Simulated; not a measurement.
One cell, run at 4 values of the k-point mesh.
System: SiC (F-43m, 2 atoms in the cell).
Method: DFT, PBE, PAW with the program's default frozen-core files, scalar-relativistic; cutoff 420 eV, Fermi–Dirac smearing of 0.05 eV.
ΔE is the free energy less its value at the densest setting, 22×22×22.
Dashed lines or grey bands mark the tolerance: 1 meV/atom.
Values: 5×5×5, 8×8×8, 12×12×12 and 22×22×22.

> How do the results converge (to 1 meV/atom)?

The free energy is within 1 meV/atom of the densest setting's value from 8×8×8 on. It is off by +18 meV/atom at 5×5×5.

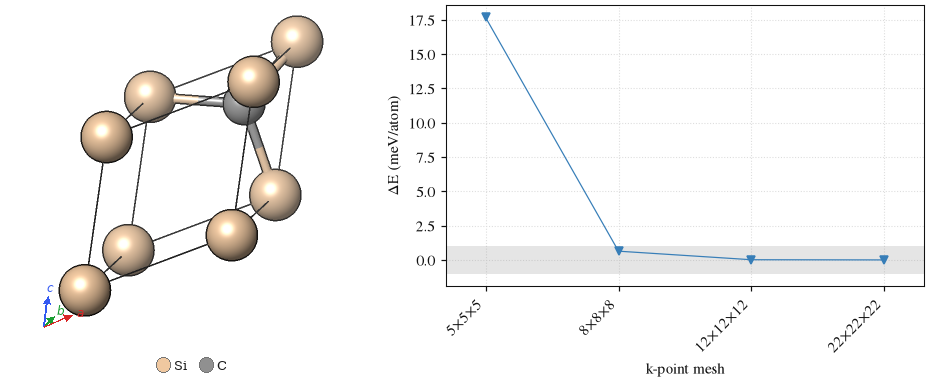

Beside the plot: the structure.

Cost: 4 timed runs behind this (inputs of 2 atoms) took 1.4 to 7.5 s of wall time each, on one thread of Arm Neoverse V1. The hosts were shared with other jobs. The program was a development build.
